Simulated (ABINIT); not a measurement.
InTe

```yaml
crystal:
  lattice:
    - [3.88236, 0.00000, 0.00000]
    - [0.00000, 3.88236, 0.00000]
    - [0.00000, 0.00000, 3.88236]
  atoms:
    - { symbol: Te, position: [0.50000, 0.50000, 0.50000] }
    - { symbol: In, position: [0.00000, 0.00000, 0.00000] }
```

Space group Pm-3m; a cell that goes back to a database of computed crystals (as listed there, or changed since), not necessarily the ambient phase; computed pressure about −3 GPa in this cell.

Level of theory: Kohn-Sham DFT of a periodic cell, AM05, JTH PAW PBE v2.0 in ABINIT.

Question: Predict the valence pseudo-density between the atoms.

Answer: In–Te (3.36 Å): ρ is about 0.15 e/Å³ halfway.

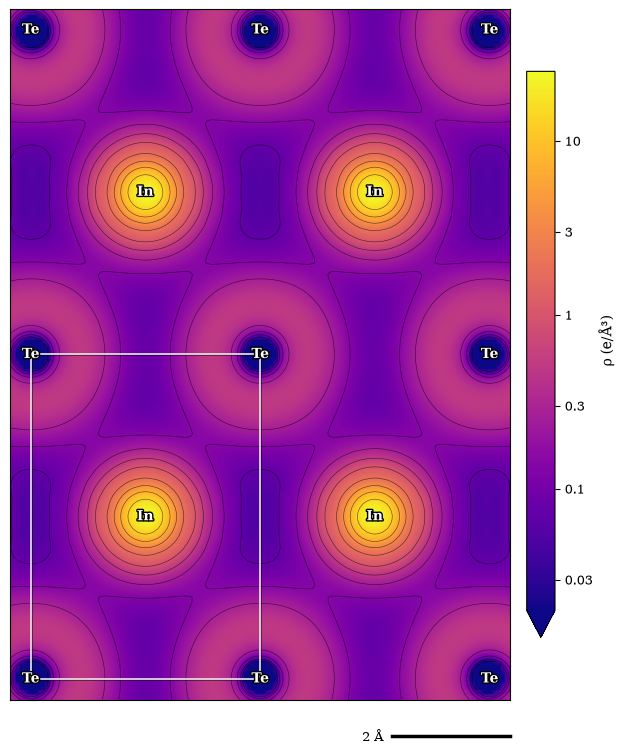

Computed valence pseudo-density on the (101) plane of the conventional cell. 

The density is the valence pseudo-density of a PAW calculation; it isn't the true density close to the nuclei.

The AM05 single point behind this (2 atoms in its input) took 34 s of wall time on one thread of Arm Neoverse N1. Command: `abinit run.abi > log 2>&1`. The host was shared with other jobs, which can slow a run.
